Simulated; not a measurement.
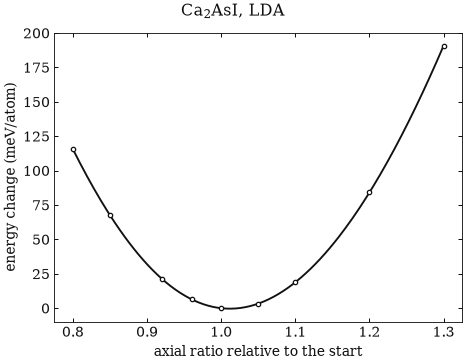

Plotted: energy change against relative axial ratio for Ca₂AsI, space group R-3m (No. 166).

Structure:
```
CELL_PARAMETERS angstrom
2.19850 1.26930 7.43000
-2.19850 1.26930 7.43000
0.00000 -2.53861 7.43000
ATOMIC_POSITIONS crystal
Ca 0.23130 0.23130 0.23130
Ca 0.76870 0.76870 0.76870
As 0.50000 0.50000 0.50000
I 0.00000 0.00000 0.00000
```

Method: deformation of a crystal at fixed volume, lengths along the axis scaled against those across it, fractional coordinates fixed, by plane-wave density functional theory with PAW datasets, free energies less that of the undisturbed cell, pressure positive in compression; scalar-relativistic. Level: LDA, no spin polarisation.

wave cutoff 420 eV; k mesh 12×12×12; occupations Gaussian; smearing width 0.05 eV; k shift (0, 0, 0) (mesh steps); start as given; path axial; axis direction (0, 0, 1) (Cartesian unit vector).

From this curve and the settings, what does the calculation give for the pressure and gap on the k mesh at the same points?

The pressure rises from −3.753 GPa at relative axial ratio 0.80 to −2.478 GPa at 1.30. The gap on the k mesh stays open and runs from 0.998 eV at relative axial ratio 0.80 to 0.116 eV at 1.30, with its largest value, 1.553 eV, at 0.92.

| axial ratio relative to the start | pressure (GPa) | gap on the k mesh (eV) |
| --- | --- | --- |
| 0.80 | −3.753 | 0.998 |
| 0.85 | −3.511 | 1.239 |
| 0.92 | −3.236 | 1.553 |
| 0.96 | −3.107 | 1.514 |
| 1.00 | −2.996 | 1.458 |
| 1.05 | −2.878 | 1.363 |
| 1.10 | −2.781 | 1.240 |
| 1.20 | −2.624 | 0.898 |
| 1.30 | −2.478 | 0.116 |

Caveats: reference crystal is not relaxed; the atomic fractions, and in a volume scan the shape, are frozen while scaling, which makes layered, chain and framework solids too stiff.

Time and hardware: 9 of the runs behind this (LDA single point; inputs of 4 atoms) took 33 to 47 s of wall time each (median 34 s), on one thread of Arm Neoverse V2. Launch command: `dft run input.yaml --threads 1 --pin off --max-ram 2560MiB --backend cpu --events-out ev --progress --plain --runs-dir out`. The hosts were shared, and the program was a development build.
